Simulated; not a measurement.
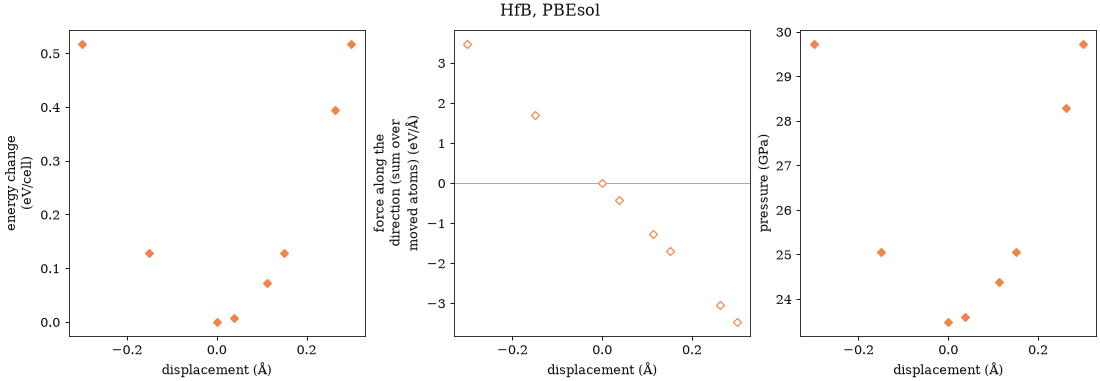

The plot gives the computed energy change, force along the direction (sum over moved atoms) and pressure against displacement for HfB, space group Fm-3m (No. 225).

Structure:
```yaml
crystal:
  lattice:
    - [0.00000, 2.31000, 2.31000]
    - [2.31000, 0.00000, 2.31000]
    - [2.31000, 2.31000, 0.00000]
  atoms:
    - { symbol: Hf, position: [0.50000, 0.50000, 0.50000] }
    - { symbol: B, position: [0.00000, 0.00000, 0.00000] }
```

How it was computed, with an electronic-structure code: all atoms of one element of a crystal moved along a line, all else fixed, by plane-wave density functional theory with PAW datasets, free energies less that of the undisturbed cell, pressure positive in compression; scalar-relativistic. Level: PBEsol, no spin polarisation.

- wave cutoff: 420 eV
- k mesh: 18×18×18
- occupations: Gaussian
- smearing width: 0.15 eV
- k shift: (0, 0, 0) (mesh steps)
- start: as given
- moved element: B
- direction: (0.5774, 0.5774, 0.5774) (Cartesian unit vector)

The points at displacement −0.225, −0.075, 0.15 and 0.3 follow from computed ones by symmetry.

The points at displacement −0.2250 Å, −0.0750 Å, 0.0750 Å, 0.1875 Å and 0.2250 Å are left out of the plot. What values does the calculation give there?

```tsv
displacement (Å)	energy change (eV/cell)	force along the direction (sum over moved atoms) (eV/Å)	pressure (GPa)
-0.2250	0.2891	2.60	27.031
-0.0750	0.0318	0.85	23.879
0.0750	0.0318	-0.85	23.879
0.1875	0.2000	-2.15	25.954
0.2250	0.2891	-2.60	27.031
```

Limits of the calculation: reference crystal is not relaxed.

Timing: 9 of the runs behind this (PBEsol single point; inputs of 2 atoms) took 4.6 to 37 s of wall time each (median 28 s), on one thread of Arm Neoverse V1 or Arm Neoverse V2. Launch command: `dft run input.yaml --threads 1 --pin off --max-ram 2560MiB --backend cpu --events-out ev --progress --plain --runs-dir out`. The hosts were shared, and the program was a development build.
